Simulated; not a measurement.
Consider NaH.

```
Na H
1.0
     4.91232    0.00000    0.00000
     0.00000    4.91232    0.00000
     0.00000    0.00000    4.91232
Na H
4 4
Direct
  0.00000 0.00000 0.00000
  0.50000 0.50000 0.00000
  0.50000 0.00000 0.50000
  0.00000 0.50000 0.50000
  0.50000 0.00000 0.00000
  0.00000 0.50000 0.00000
  0.00000 0.00000 0.50000
  0.50000 0.50000 0.50000
```

Space group Fm-3m.

Computed with DFT, PBEsol, PAW with the program's default frozen-core files, scalar-relativistic.

What can the converged valence pseudo-density and electron localisation function tell about the bonding?

Answer. Na–H (2.46 Å): the density is about 0.07 e/Å³ at the midpoint; the ELF climbs to about 1 towards the hydrogen: a hydride-like H with a filled shell, bound largely ionically.

Does the calculation give a band gap?

Answer. It is gapped, with a Kohn–Sham gap of 3.8 eV on the k-point mesh, an upper bound to the gap of this method.

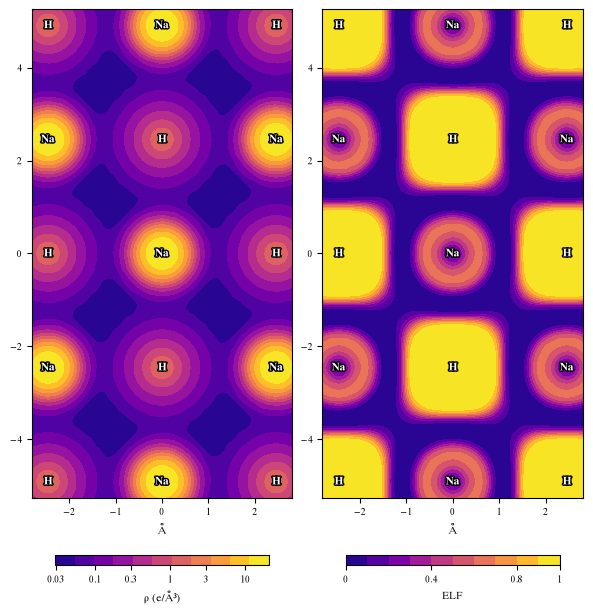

Computed valence pseudo-density and electron localisation function on the (100) plane of the conventional cell, in this order. 

Timing: the run behind this (2 atoms in its input) took 1.6 s of wall time on one thread of Arm Neoverse V1, with a peak memory of 0.28 GiB. Command: `dft run input.yaml --threads 1 --pin off --max-ram 3072MiB --backend cpu --events-out ev --progress --plain --runs-dir out`. The host was shared with other jobs. The program was a development build.
